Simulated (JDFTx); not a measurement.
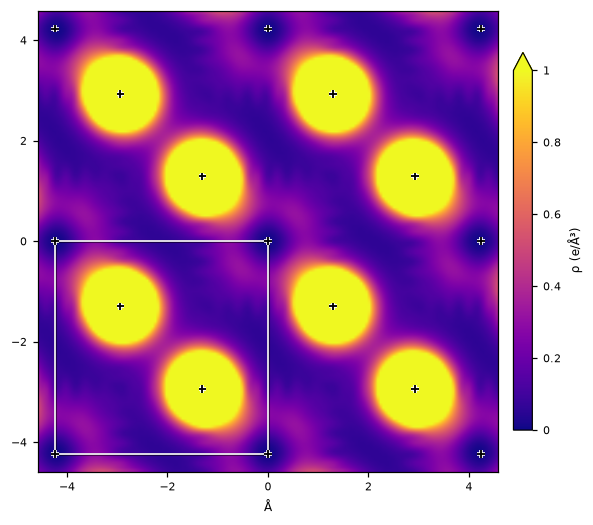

The valence electron density on a plane through atoms (crosses mark nuclei in the plane).

Theory: Kohn-Sham DFT of a periodic cell, PBEsol, PseudoDojo-SR-PBEsol-0.4.1-standard in JDFTx 1.7.0 (patched build).

Candidates:
A. KBr, a = 6.60 Å, b = 6.60 Å, c = 6.60 Å, α = 90.00°, β = 90.00°, γ = 90.00°. Space group Fm-3m.
B. SiO$_{2}$, a = 2.69 Å, b = 4.23 Å, c = 4.23 Å, α = 90.00°, β = 90.00°, γ = 90.00°. Space group P1; a structure from a database of computed crystals, not necessarily the ambient phase; changed on purpose from its base cell (atoms moved at random by about 0.05 A); not relaxed (largest force 1.3 eV/Å); computed pressure about −8 GPa in this cell.
C. AlN, a = 4.37 Å, b = 4.37 Å, c = 4.37 Å, α = 90.00°, β = 90.00°, γ = 90.00°. Space group F-43m; a cell that goes back to a database of computed crystals (as listed there, or changed since), not necessarily the ambient phase.

### Which system is this?

Candidate B: SiO$_{2}$ on the (100) plane of the conventional cell, which holds Si and O. Si–O (1.83 Å): the density is about 0.79 e/Å³ at the midpoint.

Time and hardware: 3 timed runs behind this (inputs of 2 to 6 atoms) needed 17 s to 8.2 min of wall time each, on one thread of various AMD EPYC and Intel Xeon processors. For example: PBEsol equation of state (2 atoms), 2.2 min; PBEsol single point (6 atoms), 8.2 min. This isn't a like-for-like benchmark. The hosts were shared, so the times are rough.
